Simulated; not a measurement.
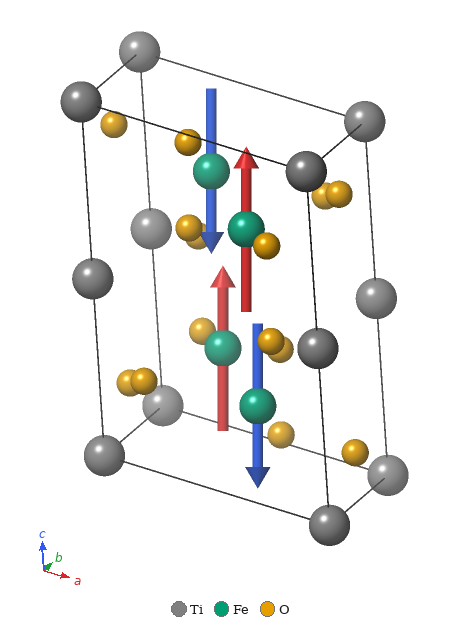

The structure above is drawn in spheres-only style and viewed slightly off an axis. Lines trace the edges of the cell (the run's own, in a reduced setting). Arrows are the site magnetic moments above 0.25 μB (those induced on non-metal atoms are left out); longer means larger, and red and blue are up and down (without spin-orbit coupling the axis itself is arbitrary).

This is the lowest state found for TiFe$_{2}$O$_{5}$. Setup: unnamed code, DFT, PAW plane waves, PBE+U; plane-wave cutoff 420 eV, k-points about 0.35 Å⁻¹ apart, Fermi-Dirac smearing of 0.1 eV, U_eff = 4.73 eV on Fe d, U_eff = 1.70 eV on Ti d, U_eff = 5.77 eV on O p, collinear spins.

Q: Read the magnetic state from the picture.

A: Antiferromagnetic (within this cell). Site moments: 2 Fe +3.9 μB and 2 Fe −3.9 μB. The net spin moment of the whole cell is 0.0 μB.

Shown is a structure as deposited in the Crystallography Open Database, scaled to 101.8 % of the listed volume, as it stood before any relaxation. An electronic-structure calculation with the program was run on it.

At this level of theory the cell isn't at rest (force components up to 1.3 eV/Å), so its distances can differ from those at equilibrium, the more so the softer the solid, and its magnetic state may change on relaxation.

The run behind this (16 atoms in its input) took 83 s of wall time on 2 threads (processor not recorded). The program was a development build.
